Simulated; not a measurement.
O

```
O
1.0
     1.77182    0.00000    0.00000
     0.00000    1.77182    0.00000
     0.00000    0.00000    3.14438
O
1
Direct
  0.00000 0.00000 0.00000
```

Space group P4/mmm; a cell that goes back to a database of computed crystals (as listed there, or changed since), not necessarily the ambient phase.

Computed with DFT r2SCAN, scalar-relativistic, plane waves, PAW.

What will maps of the valence pseudo-density and electron localisation function show?

Answer. O–O (1.77 Å): ρ is about 0.79 e/Å³ halfway; the ELF peaks at about 0.75 in the valence shell of O, 0.5 Å from its nucleus, and drops to about 0.35 between the two atoms.

Metal or insulator at this level of theory?

Answer. It is metallic or semimetallic at this level of theory: no gap opens.

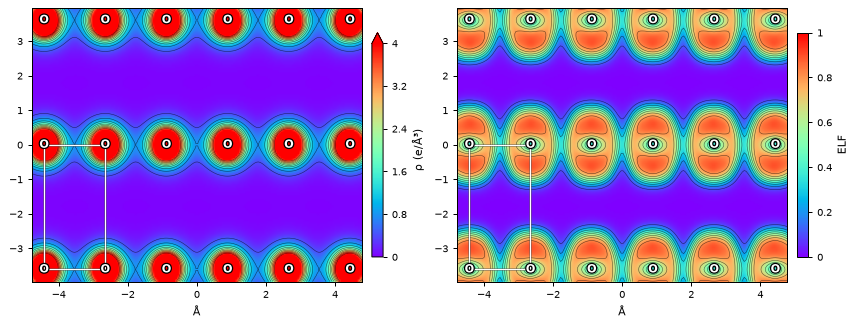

Computed valence pseudo-density and electron localisation function on the (011) plane of the conventional cell, in this order. 

Core electrons are frozen (PAW), and the valence fields are smoothed inside the atomic spheres.

Timing: the r2SCAN single point behind this took 5.1 s of wall time on one thread of Arm Neoverse V1, with a peak memory of 0.3 GiB. Launch command: `dft run input.yaml --threads 1 --pin off --max-ram 2560MiB --backend cpu --events-out ev --progress --plain --runs-dir out`. The host was shared, so the time is rough. The program was a development build.
